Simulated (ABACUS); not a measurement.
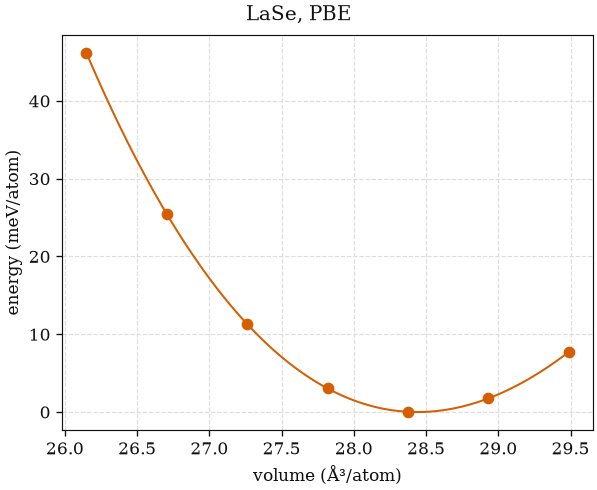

The plot gives the computed energy against volume for LaSe, space group Fm-3m (No. 225).

Cell as given: a = 4.285 Å, b = 4.285 Å, c = 4.285 Å, α = 60.00°, β = 60.00°, γ = 60.00°; 2 atoms.

Method: DFT in plane waves or numerical atomic orbitals with pseudopotentials, no spin polarisation; energies at scaled volumes of the given cell, shape and fractions fixed, counted from the fit's minimum, third-order Birch-Murnaghan fit (ABACUS 3.10.1). Level: PBE.

```csv
setting,value
k mesh,8×8×8
occupations,Fermi–Dirac
smearing width,0.05 eV
potentials,PseudoDojo NC SR 0.4.1 PBE standard
wave cutoff,1510 eV
density cutoff,6041 eV
program settings,basis pw
```

This calculation gives: equilibrium volume 28.44 Å³/atom and bulk modulus 68.6 GPa.

Now La is replaced by Ge on all its sites, which gives GeSe in the same structure. The second calculation uses wave cutoff 1183.695 eV. What happens?

The equilibrium volume falls from 28.44 to 22.69 Å³/atom (−20 %) and the bulk modulus falls from 68.6 to 57.4 GPa (−16 %).

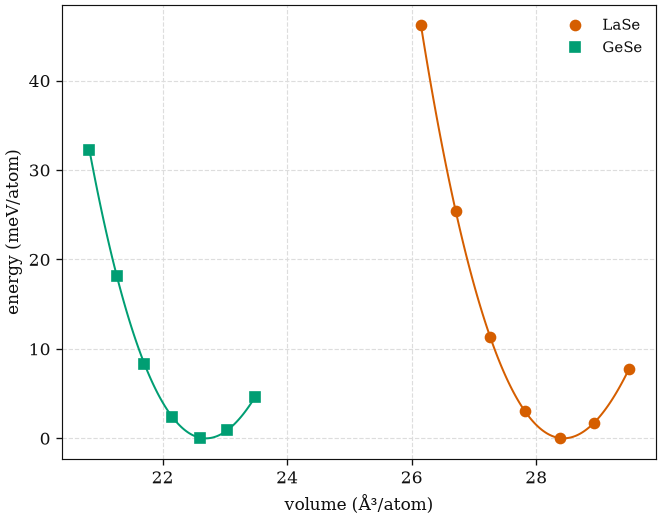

The two results together.

V0 and the bulk modulus come from third-order Birch–Murnaghan fits.

Cost: 16 timed runs behind this (PBE equation of state; inputs of 2 atoms) needed 6.5 s to 2.6 min of wall time each (median 19 s), on 4 MPI ranks of Intel Xeon 6975P-C (Granite Rapids) or Intel Xeon Platinum 8488C (Sapphire Rapids). Launch command: `OMP_NUM_THREADS=1 mpirun -np 4 abacus > log`. The hosts were shared with other jobs.
